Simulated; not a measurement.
System: TiO, space group P-62m (No. 189), 6 atoms in the cell.

Space group P-62m (No. 189). a = 4.989 Å, b = 4.989 Å, c = 2.873 Å, α = 90.00°, β = 90.00°, γ = 120.00°
```tsv
atom	site	symmetry	x	y	z
Ti	1a	-62m	0.0000	0.0000	0.0000
Ti	2d	-6..	0.3333	0.6667	0.5000
O	3f	m2m	0.0000	0.3944	0.0000
```

Computed with an electronic-structure code: PBEsol, JTH PAW, no spin polarisation, no spin-orbit coupling, 6×6×9 k mesh, 1380 eV cutoff, Fermi-Dirac smearing of 0.05 eV.

What does the calculation give for the electronic structure? The path is Γ–M–K–Γ–A–L–H–A|L–M|K–H.

A metal: 2 bands cross the Fermi level along this path. Bands cross the Fermi level on Γ–M, K–Γ, Γ–A, A–L and H–A, and not on M–K, L–H, L–M and K–H. At H the nearest levels lie 1.44 eV below and 1.26 eV above the Fermi level.

Semilocal functionals often make such compounds metallic where correlation or magnetic order opens a gap, which also shifts bond lengths. The PAW data sets were made with another functional. The k mesh is thin for a metal, so its Fermi level is uncertain. The cell is at −5 GPa in this functional. The cell comes from a database of computed structures, and whether it is the stable form of this composition wasn't checked.

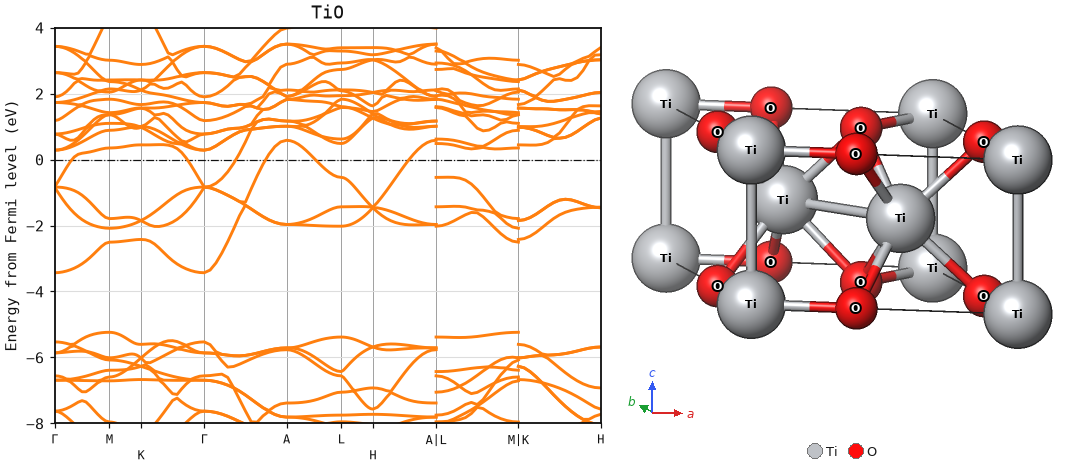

Band structure, beside the structure. Energies are counted from the Fermi level.

Time and hardware: the PBEsol band structure behind this (6 atoms in its input) took 52 s of wall time on 2 threads of Arm Neoverse V2, with a peak memory of 1.2 GiB. The command was `dft run input.yaml --threads 2 --pin off --max-ram 5632MiB --backend cpu --events-out ev --progress --plain --runs-dir out`. The host was shared with other jobs. The program was a development build.
